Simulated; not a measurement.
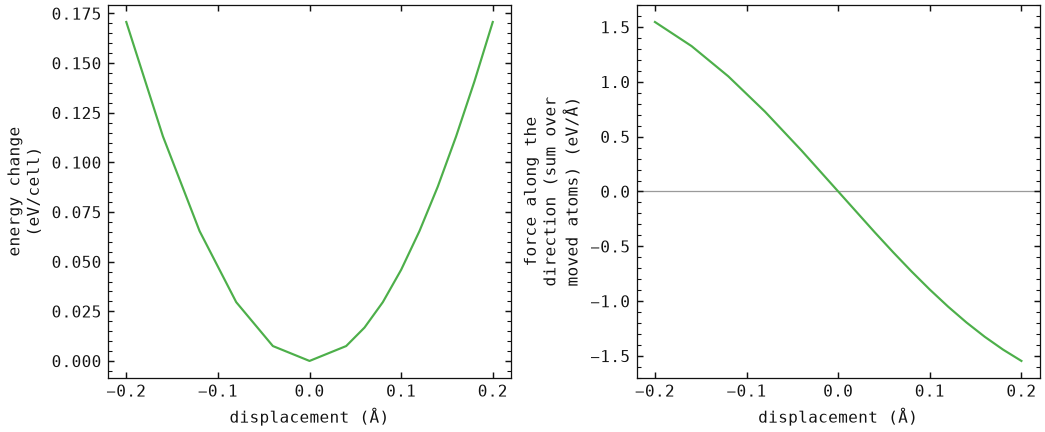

How it was computed, with an electronic-structure code: one atom of a crystal moved along a line, all else fixed, by plane-wave density functional theory with PAW datasets, free energies less that of the undisturbed cell; scalar-relativistic. Level: PBEsol, no spin polarisation.

```tsv
setting	value
wave cutoff	420 eV
k mesh	10×10×10
occupations	Gaussian
smearing width	0.15 eV
k shift	(0, 0, 0) (mesh steps)
start	as given
moved atom	1
direction	(0.5774, 0.5774, 0.5774) (Cartesian unit vector)
```

Starting cell:
```
CELL_PARAMETERS angstrom
0.00000 4.06000 4.06000
4.06000 0.00000 4.06000
4.06000 4.06000 0.00000
ATOMIC_POSITIONS crystal
W 0.00000 0.00000 0.00000
W 0.00000 0.00000 0.50000
W 0.00000 0.50000 0.00000
W 0.00000 0.50000 0.50000
W 0.50000 0.00000 0.00000
W 0.50000 0.00000 0.50000
W 0.50000 0.50000 0.00000
W 0.50000 0.50000 0.50000
```

**Figure.** Energy change and force along the direction (sum over moved atoms) against displacement for W, space group Fm-3m (No. 225).

The points at displacement −0.16, −0.08, 0.04, 0.12 and 0.2 follow from computed ones by symmetry.

The energy rises on both sides of the starting structure, which is therefore the lowest of these points. The energy change is 0.1707 eV/cell at displacement −0.20 Å and 0.1707 eV/cell at 0.20 Å; the lowest computed point is at displacement 0.00 Å (0.0000 eV/cell), in a single well. The force along the direction (sum over moved atoms) falls from 1.55 eV/Å at displacement −0.20 Å to −1.55 eV/Å at 0.20 Å, and changes sign near 0.00 Å. The harmonic force constant k (E = k x²/2 near the start) is 9.41 eV/Å².

Limits of the calculation: reference crystal is not relaxed.

Timing: 10 of the runs behind this (PBEsol single point; inputs of 8 atoms) took 8.1 to 32 s of wall time each (median 28 s), on 2 threads of AMD EPYC 7R43 (Zen 3) or Arm Neoverse V2. Launch command: `dft run input.yaml --threads 2 --pin off --max-ram 5120MiB --backend cpu --events-out ev --progress --plain --runs-dir out`. The hosts were shared, so the times are rough. The program was a development build.
